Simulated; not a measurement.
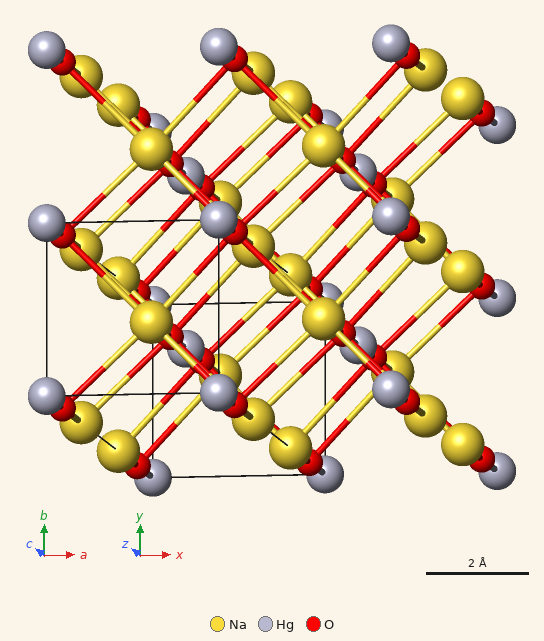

A scan of solid Na₂HgO₂ (I4/mmm): the cell is strained equally along x and y, with the atoms kept at their fractional coordinates. x, y and z are the Cartesian axes of the input. The picture shows the reference cell. The picture is a ball-and-stick view of the conventional cell (2 times the calculation's cell), repeated 2 × 2 × 1 with one cell outlined, seen along the c axis, with a slight tilt. Lengths and directions refer to the drawn axes.

Level of theory: DFT LDA, scalar-relativistic, plane waves, PAW. Set-up: plane-wave cutoff 420 eV; k-point mesh 12 × 12 × 12; occupations gaussian; smearing width 0.05 eV; no spin polarisation. Energies (free energies at the smearing named) are counted from the cell as listed in its source, which wasn't relaxed.

```xyz
5
Lattice="-1.7100 1.7100 6.6600 1.7100 -1.7100 6.6600 1.7100 1.7100 -6.6600" Properties=species:S:1:pos:R:3 pbc="T T T"
Na    0.0000    0.0000    4.3290
Na    0.0000    0.0000    8.9910
Hg    0.0000    0.0000    0.0000
O     0.0000    0.0000    1.9580
O     0.0000    0.0000   11.3620
```

> Predict the energy profile (the strain: −0.060, −0.045, −0.030, 0.000, 0.015, 0.045, 0.060).

| strain | E − E(ref) (meV/atom) |
| --- | --- |
| −0.060 | −5.4 |
| −0.045 | −11.9 |
| −0.030 | −12.5 |
| 0.000 | 0.0 |
| 0.015 | 11.7 |
| 0.045 | 42.9 |
| 0.060 | 61.5 |

The lowest computed point lies at the strain −0.03 (−12.5 meV/atom). The unrelaxed reference is under a pressure of −3.5 GPa, which tilts the curve. The distortion keeps the space group I4/mmm. At the strain −0.06 the cell of the drawing goes a 3.420 → 3.215 Å, b 3.420 → 3.215 Å.

The computed profile:

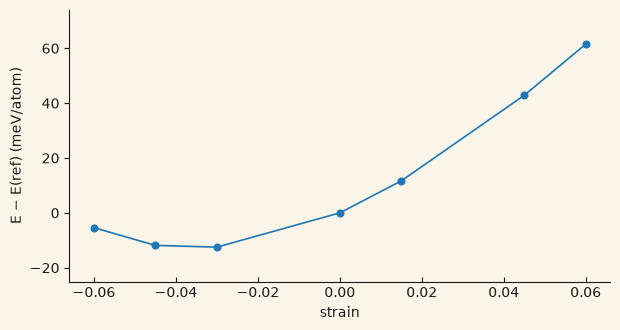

Cost: 7 of the runs behind this (LDA single point; inputs of 5 atoms) needed 11 to 14 s of wall time each (median 12 s), on one thread (processor not recorded). The program was a development build.
